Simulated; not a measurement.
A series of calculations on SiC

## 1. Vibrations

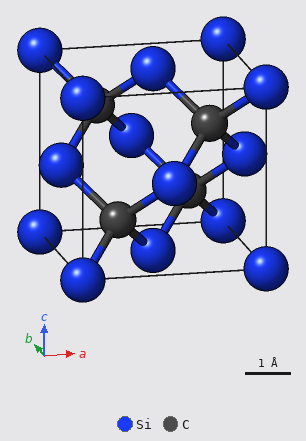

Normal modes of crystalline SiC relaxed at 22 GPa, space group F-43m (No. 216), at the zone centre. Style: ball-and-stick. Shown: the conventional cell (4 times the calculation's cell), slightly off an axis. Lengths and directions refer to the drawn axes.

Theory: DFT PBEsol, scalar-relativistic, plane waves, PAW. (plane-wave cutoff 420 eV; k-point mesh 12 × 12 × 12; occupations fixed; target pressure 22 GPa; no spin polarisation)

Frequencies are those without the non-analytic (LO–TO) term.

Question: Which optical modes does it have, at what frequencies, and is it stable there?

Answer: The calculation's cell holds 2 atoms, so there are 3 optical modes, in 1 level. The optical modes span T₂. No level is unstable.

```tsv
level	symmetry	frequency (cm⁻¹)	activity
1	T₂	865	infrared- and Raman-active
```

The modes drawn as arrows (one member of each degenerate set):

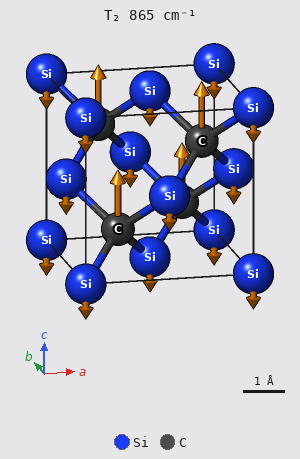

## 2. One mode

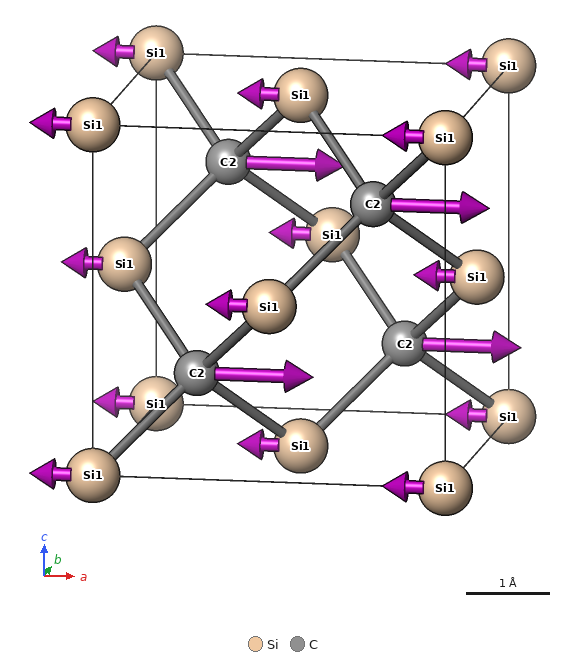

One vibrational mode of a crystal of SiC at the zone centre. The purple arrows are the displacements of the atoms (eigenvector over the root of the mass), of arbitrary overall length and sign. Style: ball-and-stick. Shown: the conventional cell (4 times the calculation's cell), slightly off an axis. Lengths and directions refer to the drawn axes.

All numbers below come from DFT PBEsol, scalar-relativistic, plane waves, PAW. (plane-wave cutoff 420 eV; k-point mesh 12 × 12 × 12; occupations fixed; no spin polarisation)

Frequencies are those without the non-analytic (LO–TO) term.

Q: What mode is this, and where does it lie in the spectrum?

A: This is the T₂ mode (triply degenerate; one member of the set is drawn) at 787 cm⁻¹, the only optical level, infrared- and Raman-active by symmetry. The C sublattice moves against the Si sublattice, along a; the kinetic energy is shared as C 70 %, Si 30 %. Its infrared intensity is 61 (D/Å)²/amu for the set. The value is the transverse one; the longitudinal partner lies at 957 cm⁻¹.

## 3. One mode

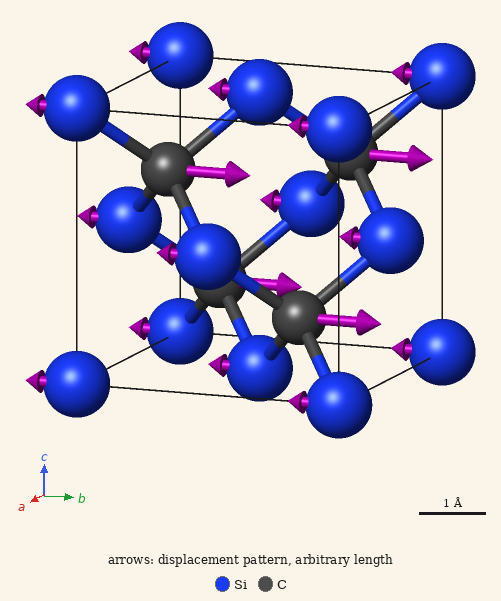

One vibrational mode of solid SiC relaxed at 11 GPa at the zone centre. The purple arrows give the relative displacements of the atoms. The picture is a ball-and-stick view of the conventional cell (4 times the calculation's cell), seen slightly off an axis. Lengths and directions refer to the drawn axes.

These are results of DFT PBEsol, scalar-relativistic, plane waves, PAW, not measurements. Set-up: plane-wave cutoff 420 eV; k-point mesh 12 × 12 × 12; occupations fixed; target pressure 11 GPa; no spin polarisation.

Frequencies are those without the non-analytic (LO–TO) term.

**Describe the mode and give its frequency.**

This is the T₂ mode (triply degenerate; one member of the set is drawn) at 828 cm⁻¹, the only optical level, infrared- and Raman-active by symmetry. The C sublattice moves against the Si sublattice, along b; the kinetic energy is shared as C 70 %, Si 30 %. Its infrared intensity is 62 (D/Å)²/amu for the set. The value is the transverse one; the longitudinal partner lies at 1004 cm⁻¹.

## 4. Softest mode

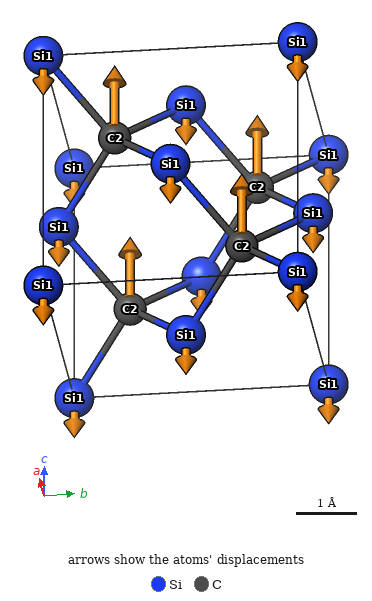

The lowest optical mode of a crystal of SiC relaxed at 5 GPa, space group F-43m (No. 216), at the zone centre. Displacements are drawn as orange arrows; their common scale and sign are arbitrary. The picture is a ball-and-stick view of the conventional cell (4 times the calculation's cell), seen from a free direction. Lengths and directions refer to the drawn axes.

The calculation used DFT PBEsol, scalar-relativistic, plane waves, PAW.

Input file:
```yaml
crystal:
  lattice:
    - [0.0, 2.1627585675, 2.1627585675]
    - [2.1627585675, 0.0, 2.1627585675]
    - [2.1627585675, 2.1627585675, 0.0]
  atoms:
    - { symbol: Si, position: [0.0, 0.0, 0.0] }
    - { symbol: C, position: [0.75, 0.75, 0.75] }
basis:
  ecutwfc: 420
kpoints:
  mp_grid: { grid: [12, 12, 12] }
hamiltonian:
  xc: pbesol
scf:
  occupations: { method: fixed }
output:
  eigenvalues: true
phonons:
  method: dfpt
  dielectric: true
  rigid_motions: translations
  eigenvectors: true
```

Launched with:
```bash
dft run input.yaml --threads 1 --pin off --max-ram 3072MiB --backend cpu --events-out ev --progress --plain --runs-dir out
```

Frequencies are those without the non-analytic (LO–TO) term.

**Is this crystal at a minimum with respect to the drawn distortion?**

Yes: this softest mode has a real frequency, and so have all others here. That speaks for this wave vector alone: the rest of the zone isn't judged here. This is the T₂ mode (triply degenerate; one member of the set is drawn) at 24.2 THz, the only optical level, infrared- and Raman-active by symmetry. The C sublattice moves against the Si sublattice, along c; the kinetic energy is shared as C 70 %, Si 30 %. Its infrared intensity is 62 (D/Å)²/amu for the set. The value is the transverse one; the longitudinal partner lies at 979 cm⁻¹.

## 5. Softest mode

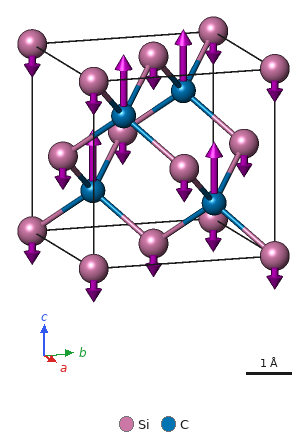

The lowest optical mode of crystalline SiC at 0.98 times its rest volume, space group F-43m (No. 216), at the zone centre. The purple arrows give the relative displacements of the atoms. A ball-and-stick model of the conventional cell (4 times the calculation's cell), seen slightly off an axis. Lengths and directions refer to the drawn axes.

Method: DFT PBEsol, scalar-relativistic, plane waves, PAW. (plane-wave cutoff 420 eV; k-point mesh 12 × 12 × 12; occupations fixed; no spin polarisation)

Frequencies are those without the non-analytic (LO–TO) term.

Question: Is the structure stable against all modes at this point?

Answer: Yes: this softest mode has a real frequency, and so have all others here. That speaks for this wave vector alone: the rest of the zone isn't judged here. This is the T₂ mode (triply degenerate; one member of the set is drawn) at 805 cm⁻¹, the only optical level, infrared- and Raman-active by symmetry. The C sublattice moves against the Si sublattice, along c; the kinetic energy is shared as C 70 %, Si 30 %. Its infrared intensity is 61 (D/Å)²/amu for the set. The value is the transverse one; the longitudinal partner lies at 978 cm⁻¹.

Timing: 5 timed runs behind this (PBEsol phonon) took 26 to 28 s of wall time each (median 27 s), on one thread of AMD EPYC 7R43 (Zen 3). The hosts were shared, so the times are rough. The program was a development build.
